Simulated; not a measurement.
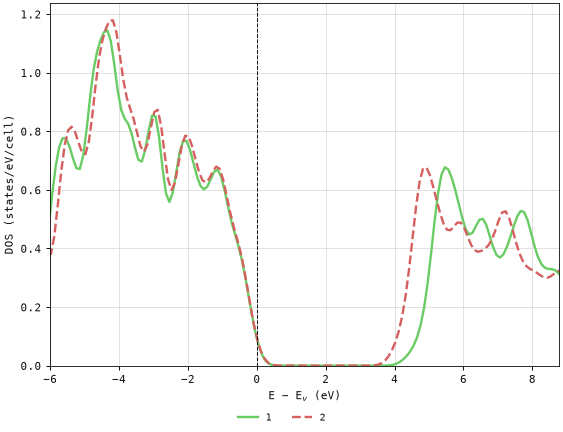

Total densities of states of BN, space group Fmm2, 2 atoms in the primitive cell (a = 4.11 Å, b = 2.50 Å, c = 3.71 Å, α = 80.29°, β = 36.85°, γ = 62.86°), by two methods on the same cell. The DOS curves are built from the levels of the k mesh with Gaussians 0.55 eV wide, which also blur the band edges; ripples of that width can come from the mesh. Each is counted from its own valence-band top.

Which curve is which? The methods: r2SCAN, PBE.

1 is r2SCAN; 2 is PBE. r2SCAN gives a gap of 4.25 eV and PBE gives a gap of 3.79 eV.

Settings. r2SCAN: built-in PAW, no spin polarisation, no spin-orbit coupling, 13×13×13 k mesh, 500 eV cutoff, Fermi-Dirac smearing of 0.05 eV. PBE: built-in PAW, no spin polarisation, no spin-orbit coupling, 13×13×13 k mesh, 420 eV cutoff, Fermi-Dirac smearing of 0.05 eV.

Gaps are the smallest over all k points computed. The k mesh misses the band edges, so the gap on the mesh is wider than the one along the path. LDA, GGA and most meta-GGA functionals understate gaps. The usual form of BN is layered hexagonal. r2SCAN: the PAW data sets were made with another functional.

Wall-clock times with 2 atoms in the input: PBE band structure, 6.1 s; r2SCAN band structure, 12 s. They ran on 2 threads of Intel Xeon at 2.7 GHz. The times give a sense of scale, and aren't a controlled comparison. The hosts were shared with other jobs. The program was a development build.
